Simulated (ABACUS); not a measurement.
## Electronic-structure run, with input and output: Si (part 1 of 2)

Si (Fd-3m, 2 atoms in the cell), computed with Kohn-Sham DFT of a periodic cell, PBE, PseudoDojo NC FR 0.4 PBE standard, no spin polarisation (ABACUS 3.10.1).

The structure derives from a Materials Project entry. It belongs to a series of runs on one base structure; here: spin_orbit = off (averaged projectors).

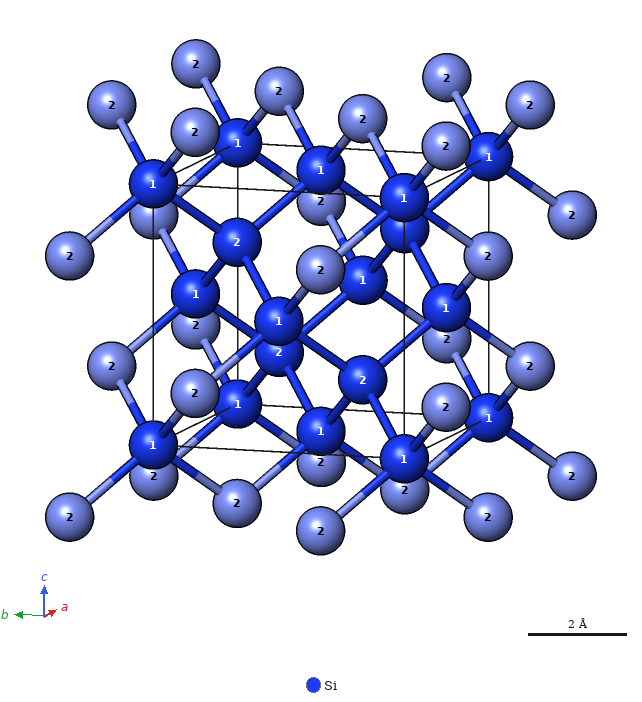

The input geometry (ball-and-stick view of the cell 4 times as large as that of the calculation, set on its symmetry axes, seen at an oblique angle; neighbours outside the cell are drawn fainter; atoms are numbered from 1 in the order of the input). An atom can appear more than once, as a periodic image.

## Key numbers

- outcome: converged
- space group (tolerance 0.01 Å): Fd-3m (227)
- electrons treated: 8
- free energy: −230.0294 eV
- Fermi energy: 6.477 eV
- gap on the k-point mesh: 0.64 eV
- pressure: 2.37 GPa
- largest force (length of the vector): under 0.001 eV/Å
- hardware: 4 threads of AMD EPYC (Zen 3), 189 GiB of memory available, shared host

Points of doubt noted for this run: home made orbitals.

## The input
```python
"""ABACUS run from a structure file: ASE reads it, the script writes STRU, KPT and INPUT."""
import re
import subprocess
import spglib
from ase import Atoms
from ase.io import read
from ase.units import Bohr

atoms = read("Si.cif")
cell, frac, numbers = spglib.standardize_cell((atoms.cell[:], atoms.get_scaled_positions(), atoms.numbers), to_primitive=True, symprec=1e-4)
atoms = Atoms(numbers=numbers, cell=cell, scaled_positions=frac, pbc=True)  # the primitive cell
atoms = atoms[(-atoms.numbers).argsort(kind="stable")]  # ABACUS lists atoms element by element
pseudo = {'Si': 'Si.upf'}
orbital = {'Si': 'Si_confined-atom_7au_2s2p1d.orb'}
magmoms = None
kmesh = [5, 5, 5]
params = {
    'suffix': 'Si',
    'calculation': 'scf',
    'basis_type': 'lcao',
    'pseudo_dir': './',
    'orbital_dir': './',
    'symmetry': 1,
    'dft_functional': 'pbe',
    'ecutwfc': 100,
    'pseudo_rcut': 7,
    'nspin': 1,
    'nbands': 14,
    'ks_solver': 'genelpa',
    'smearing_method': 'fd',
    'smearing_sigma': 0.00367493,
    'scf_thr': 1e-07,
    'scf_nmax': 100,
    'mixing_type': 'broyden',
    'mixing_beta': 0.7,
    'cal_force': 1,
    'cal_stress': 1,
    'out_mul': 1,
    'out_chg': 1,
    'out_pot': 2,
    'out_elf': 1,
}

symbols = atoms.get_chemical_symbols()
elements = list(dict.fromkeys(symbols))
lines = ["ATOMIC_SPECIES"] + [f"{e} {atoms.get_masses()[symbols.index(e)]:.4f} {pseudo[e]}" for e in elements]
if orbital:
    lines += ["", "NUMERICAL_ORBITAL"] + [orbital[e] for e in elements]
lines += ["", "LATTICE_CONSTANT", f"{1 / Bohr:.10f}", "", "LATTICE_VECTORS"]
lines += [" ".join(f"{x:.10f}" for x in v) for v in atoms.cell]
lines += ["", "ATOMIC_POSITIONS", "Direct"]
for e in elements:
    lines += ["", e, "0.0", str(symbols.count(e))]
    for i, p in enumerate(atoms.get_scaled_positions(wrap=False)):
        if symbols[i] == e:
            mag = "" if magmoms is None else " mag " + " ".join(str(x) for x in (magmoms[i] if isinstance(magmoms[i], list) else [magmoms[i]]))
            lines.append(" ".join(f"{x:.10f}" for x in p) + " 1 1 1" + mag)
open("STRU", "w").write("\n".join(lines) + "\n")
open("KPT", "w").write("K_POINTS\n0\nGamma\n%d %d %d 0 0 0\n" % tuple(kmesh))
open("INPUT", "w").write("INPUT_PARAMETERS\n" + "".join(f"{k:<20s}{v}\n" for k, v in params.items()))

done = subprocess.run(['mpirun', '-np', '4', 'abacus'])
if done.returncode:
    raise SystemExit(done.returncode)
log = open("OUT.Si/running_scf.log").read()
print("final energy (eV):", re.findall(r"FINAL_ETOT_IS (\S+)", log))
```

## File Si.cif
```
data_Si
_cell_length_a 5.44370237
_cell_length_b 5.44370237
_cell_length_c 5.44370237
_cell_angle_alpha 90.00000000
_cell_angle_beta 90.00000000
_cell_angle_gamma 90.00000000
_space_group_name_H-M_alt 'Fd-3m'
_space_group_name_Hall 'F 4d 2 3 -1d'
_space_group_IT_number 227
loop_
_space_group_symop_operation_xyz
'x,y,z'
'-y+1/4,x+1/4,z+1/4'
'-x,-y+1/2,z+1/2'
'y+3/4,-x+1/4,z+3/4'
'x,-y,-z'
'-y+1/4,-x+3/4,-z+3/4'
'-x,y+1/2,-z+1/2'
'y+3/4,x+3/4,-z+1/4'
'z,x,y'
'z+1/4,-y+1/4,x+1/4'
'z+1/2,-x,-y+1/2'
'z+3/4,y+3/4,-x+1/4'
'-z,x,-y'
'-z+3/4,-y+1/4,-x+3/4'
'-z+1/2,-x,y+1/2'
'-z+1/4,y+3/4,x+3/4'
'y,z,x'
'x+1/4,z+1/4,-y+1/4'
'-y+1/2,z+1/2,-x'
'-x+1/4,z+3/4,y+3/4'
'-y,-z,x'
'-x+3/4,-z+3/4,-y+1/4'
'y+1/2,-z+1/2,-x'
'x+3/4,-z+1/4,y+3/4'
'-x+1/4,-y+1/4,-z+1/4'
'y,-x,-z'
'x+1/4,y+3/4,-z+3/4'
'-y+1/2,x,-z+1/2'
'-x+1/4,y+1/4,z+1/4'
'y,x+1/2,z+1/2'
'x+1/4,-y+3/4,z+3/4'
'-y+1/2,-x+1/2,z'
'-z+1/4,-x+1/4,-y+1/4'
'-z,y,-x'
'-z+3/4,x+1/4,y+3/4'
'-z+1/2,-y+1/2,x'
'z+1/4,-x+1/4,y+1/4'
'z+1/2,y,x+1/2'
'z+3/4,x+1/4,-y+3/4'
'z,-y+1/2,-x+1/2'
'-y+1/4,-z+1/4,-x+1/4'
'-x,-z,y'
'y+3/4,-z+3/4,x+1/4'
'x,-z+1/2,-y+1/2'
'y+1/4,z+1/4,-x+1/4'
'x+1/2,z+1/2,y'
'-y+3/4,z+3/4,x+1/4'
'-x+1/2,z,-y+1/2'
'x,y+1/2,z+1/2'
'-y+1/4,x+3/4,z+3/4'
'-x,-y,z'
'y+3/4,-x+3/4,z+1/4'
'x,-y+1/2,-z+1/2'
'-y+1/4,-x+1/4,-z+1/4'
'-x,y,-z'
'y+3/4,x+1/4,-z+3/4'
'z,x+1/2,y+1/2'
'z+1/4,-y+3/4,x+3/4'
'z+1/2,-x+1/2,-y'
'z+3/4,y+1/4,-x+3/4'
'-z,x+1/2,-y+1/2'
'-z+3/4,-y+3/4,-x+1/4'
'-z+1/2,-x+1/2,y'
'-z+1/4,y+1/4,x+1/4'
'y,z+1/2,x+1/2'
'x+1/4,z+3/4,-y+3/4'
'-y+1/2,z,-x+1/2'
'-x+1/4,z+1/4,y+1/4'
'-y,-z+1/2,x+1/2'
'-x+3/4,-z+1/4,-y+3/4'
'y+1/2,-z,-x+1/2'
'x+3/4,-z+3/4,y+1/4'
'-x+1/4,-y+3/4,-z+3/4'
'y,-x+1/2,-z+1/2'
'x+1/4,y+1/4,-z+1/4'
'-y+1/2,x+1/2,-z'
'-x+1/4,y+3/4,z+3/4'
'y,x,z'
'x+1/4,-y+1/4,z+1/4'
'-y+1/2,-x,z+1/2'
'-z+1/4,-x+3/4,-y+3/4'
'-z,y+1/2,-x+1/2'
'-z+3/4,x+3/4,y+1/4'
'-z+1/2,-y,x+1/2'
'z+1/4,-x+3/4,y+3/4'
'z+1/2,y+1/2,x'
'z+3/4,x+3/4,-y+1/4'
'z,-y,-x'
'-y+1/4,-z+3/4,-x+3/4'
'-x,-z+1/2,y+1/2'
'y+3/4,-z+1/4,x+3/4'
'x,-z,-y'
'y+1/4,z+3/4,-x+3/4'
'x+1/2,z,y+1/2'
'-y+3/4,z+1/4,x+3/4'
'-x+1/2,z+1/2,-y'
'x+1/2,y,z+1/2'
'-y+3/4,x+1/4,z+3/4'
'-x+1/2,-y+1/2,z'
'y+1/4,-x+1/4,z+1/4'
'x+1/2,-y,-z+1/2'
'-y+3/4,-x+3/4,-z+1/4'
'-x+1/2,y+1/2,-z'
'y+1/4,x+3/4,-z+3/4'
'z+1/2,x,y+1/2'
'z+3/4,-y+1/4,x+3/4'
'z,-x,-y'
'z+1/4,y+3/4,-x+3/4'
'-z+1/2,x,-y+1/2'
'-z+1/4,-y+1/4,-x+1/4'
'-z,-x,y'
'-z+3/4,y+3/4,x+1/4'
'y+1/2,z,x+1/2'
'x+3/4,z+1/4,-y+3/4'
'-y,z+1/2,-x+1/2'
'-x+3/4,z+3/4,y+1/4'
'-y+1/2,-z,x+1/2'
'-x+1/4,-z+3/4,-y+3/4'
'y,-z+1/2,-x+1/2'
'x+1/4,-z+1/4,y+1/4'
'-x+3/4,-y+1/4,-z+3/4'
'y+1/2,-x,-z+1/2'
'x+3/4,y+3/4,-z+1/4'
'-y,x,-z'
'-x+3/4,y+1/4,z+3/4'
'y+1/2,x+1/2,z'
'x+3/4,-y+3/4,z+1/4'
'-y,-x+1/2,z+1/2'
'-z+3/4,-x+1/4,-y+3/4'
'-z+1/2,y,-x+1/2'
'-z+1/4,x+1/4,y+1/4'
'-z,-y+1/2,x+1/2'
'z+3/4,-x+1/4,y+3/4'
'z,y,x'
'z+1/4,x+1/4,-y+1/4'
'z+1/2,-y+1/2,-x'
'-y+3/4,-z+1/4,-x+3/4'
'-x+1/2,-z,y+1/2'
'y+1/4,-z+3/4,x+3/4'
'x+1/2,-z+1/2,-y'
'y+3/4,z+1/4,-x+3/4'
'x,z+1/2,y+1/2'
'-y+1/4,z+3/4,x+3/4'
'-x,z,-y'
'x+1/2,y+1/2,z'
'-y+3/4,x+3/4,z+1/4'
'-x+1/2,-y,z+1/2'
'y+1/4,-x+3/4,z+3/4'
'x+1/2,-y+1/2,-z'
'-y+3/4,-x+1/4,-z+3/4'
'-x+1/2,y,-z+1/2'
'y+1/4,x+1/4,-z+1/4'
'z+1/2,x+1/2,y'
'z+3/4,-y+3/4,x+1/4'
'z,-x+1/2,-y+1/2'
'z+1/4,y+1/4,-x+1/4'
'-z+1/2,x+1/2,-y'
'-z+1/4,-y+3/4,-x+3/4'
'-z,-x+1/2,y+1/2'
'-z+3/4,y+1/4,x+3/4'
'y+1/2,z+1/2,x'
'x+3/4,z+3/4,-y+1/4'
'-y,z,-x'
'-x+3/4,z+1/4,y+3/4'
'-y+1/2,-z+1/2,x'
'-x+1/4,-z+1/4,-y+1/4'
'y,-z,-x'
'x+1/4,-z+3/4,y+3/4'
'-x+3/4,-y+3/4,-z+1/4'
'y+1/2,-x+1/2,-z'
'x+3/4,y+1/4,-z+3/4'
'-y,x+1/2,-z+1/2'
'-x+3/4,y+3/4,z+1/4'
'y+1/2,x,z+1/2'
'x+3/4,-y+1/4,z+3/4'
'-y,-x,z'
'-z+3/4,-x+3/4,-y+1/4'
'-z+1/2,y+1/2,-x'
'-z+1/4,x+3/4,y+3/4'
'-z,-y,x'
'z+3/4,-x+3/4,y+1/4'
'z,y+1/2,x+1/2'
'z+1/4,x+3/4,-y+3/4'
'z+1/2,-y,-x+1/2'
'-y+3/4,-z+3/4,-x+1/4'
'-x+1/2,-z+1/2,y'
'y+1/4,-z+1/4,x+1/4'
'x+1/2,-z,-y+1/2'
'y+3/4,z+3/4,-x+1/4'
'x,z,y'
'-y+1/4,z+1/4,x+1/4'
'-x,z+1/2,-y+1/2'
loop_
_atom_site_label
_atom_site_type_symbol
_atom_site_symmetry_multiplicity
_atom_site_Wyckoff_symbol
_atom_site_fract_x
_atom_site_fract_y
_atom_site_fract_z
_atom_site_occupancy
Si1 Si 8 a 0.5000000000 0.0000000000 0.5000000000 1
```

## File INPUT
```
INPUT_PARAMETERS
suffix              Si
calculation         scf
basis_type          lcao
pseudo_dir          ./
orbital_dir         ./
symmetry            1
dft_functional      pbe
ecutwfc             100
pseudo_rcut         7
nspin               1
nbands              14
ks_solver           genelpa
smearing_method     fd
smearing_sigma      0.00367493
scf_thr             1e-07
scf_nmax            100
mixing_type         broyden
mixing_beta         0.7
cal_force           1
cal_stress          1
out_mul             1
out_chg             1
out_pot             2
out_elf             1
```

## File STRU
```
ATOMIC_SPECIES
Si 28.0850 Si.upf

NUMERICAL_ORBITAL
Si_confined-atom_7au_2s2p1d.orb

LATTICE_CONSTANT
1.8897261258

LATTICE_VECTORS
0.0000000000 2.7218511850 2.7218511850
2.7218511850 0.0000000000 2.7218511850
2.7218511850 2.7218511850 0.0000000000

ATOMIC_POSITIONS
Direct

Si
0.0
2
0.0000000000 0.0000000000 -0.0000000000 1 1 1
0.2500000000 0.2500000000 0.2500000000 1 1 1
```

## File KPT
```
K_POINTS
0
Gamma
5 5 5 0 0 0
```

Command:
```bash
OMP_NUM_THREADS=1 python run_abacus.py > log
```

## Log
```
ABACUS v3.10.1

               Atomic-orbital Based Ab-initio Computation at UStc

 ------------------------------------------------------------------------------------

 READING GENERAL INFORMATION
                           global_out_dir = OUT.Si/
                           global_in_card = INPUT
                               pseudo_dir = ./
                              orbital_dir = ./
                                    DSIZE = 4
                                    GSIZE = 1

 READING UNITCELL INFORMATION
                                    ntype = 1
                  lattice constant (Bohr) = 1.88973
              lattice constant (Angstrom) = 1

 READING ATOM TYPE 1
                               atom label = Si
                      L=0, number of zeta = 2
                      L=1, number of zeta = 2
                      L=2, number of zeta = 1
             number of atom for this type = 2

                        TOTAL ATOM NUMBER = 2
DIRECT COORDINATES
    atom                   x                   y                   z     mag                  vx                  vy                  vz
taud_Si1            0.0000000000        0.0000000000        0.0000000000  0.0000        0.0000000000        0.0000000000        0.0000000000
taud_Si2            0.2500000000        0.2500000000        0.2500000000  0.0000        0.0000000000        0.0000000000        0.0000000000

                          Volume (Bohr^3) = 272.157
                             Volume (A^3) = 40.3295

 Lattice vectors: (Cartesian coordinate: in unit of a_0)
                   +0            +2.72185            +2.72185
             +2.72185                  +0            +2.72185
             +2.72185            +2.72185                  +0
 Reciprocal vectors: (Cartesian coordinate: in unit of 2 pi/a_0)
            -0.183699           +0.183699           +0.183699
            +0.183699           -0.183699           +0.183699
            +0.183699           +0.183699           -0.183699
 The esolver type has been set to : ksdft_lcao

                PAO radial cut off (Bohr) = 7

 Read in pseudopotential file is Si.upf
                     pseudopotential type = NC
          exchange-correlation functional = PBE
                 nonlocal core correction = 1
                        valence electrons = 4
                                     lmax = 2
                           number of zeta = 2
                     number of projectors = 6
                           L of projector = 0
                           L of projector = 0
                           L of projector = 1
                           L of projector = 1
                           L of projector = 2
                           L of projector = 2
     initial pseudo atomic orbital number = 8

 SETUP THE ELECTRONS NUMBER
            electron number of element Si = 4
      total electron number of element Si = 8
            AUTOSET number of electrons:  = 8
                           occupied bands = 4
                                   NLOCAL = 26
                                   NBANDS = 14
                                   NBANDS = 14
                                   NLOCAL = 26

 SETUP THE PLANE WAVE BASIS
 energy cutoff for charge/potential (unit:Ry) = 400
            fft grid for charge/potential = [ 48, 48, 48 ]
                        fft grid division = [ 4, 4, 4 ]
        big fft grid for charge/potential = [ 12, 12, 12 ]
                                     nbxx = 432
                                     nrxx = 27648

 SETUP PLANE WAVES FOR CHARGE/POTENTIAL
                    number of plane waves = 36685
                         number of sticks = 1459

 PARALLEL PW FOR CHARGE/POTENTIAL
     PROC   COLUMNS(POT)             PW
        1            365           9172
        2            365           9172
        3            364           9170
        4            365           9171
 --------------- sum -------------------
        4           1459          36685
                            number of |g| = 358
                                  max |g| = 36.1748
                                  min |g| = 0

----------- Double Check Mixing Parameters Begin ------------
mixing_type: broyden
mixing_beta: 0.7
mixing_gg0: 1
mixing_gg0_min: 0.1
mixing_ndim: 8
----------- Double Check Mixing Parameters End ------------

 LATTICE VECTORS: (CARTESIAN COORDINATE: IN UNIT OF A0)
                   +0            +2.72185            +2.72185
             +2.72185                  +0            +2.72185
             +2.72185            +2.72185                  +0
                       right hand lattice = 1
                                   NORM_A = 3.84928
                                   NORM_B = 3.84928
                                   NORM_C = 3.84928
                           ALPHA (DEGREE) = 60
                           BETA  (DEGREE) = 60
                           GAMMA (DEGREE) = 60

 The lattice vectors have been changed (STRU_SIMPLE.cif)

(for optimal symmetric configuration:)
                             BRAVAIS TYPE = 3
                     BRAVAIS LATTICE NAME = 03. Cubic F (face-centered)
                                    ibrav = 3
                                    IBRAV = 3
                                  BRAVAIS = FACE CENTERED CUBIC
                       LATTICE CONSTANT A = 5.4437
Original cell was already a primitive cell.
                        ROTATION MATRICES = 48
              PURE POINT GROUP OPERATIONS = 24
                   SPACE GROUP OPERATIONS = 48
                                       C2 = 3
                                       C3 = 8
                                       C4 = 0
                                       C6 = 0
                                       S1 = 6
                                       S3 = 0
                                       S4 = 6
                                       S6 = 0
                              POINT GROUP = T_d
               POINT GROUP IN SPACE GROUP = O_h
```
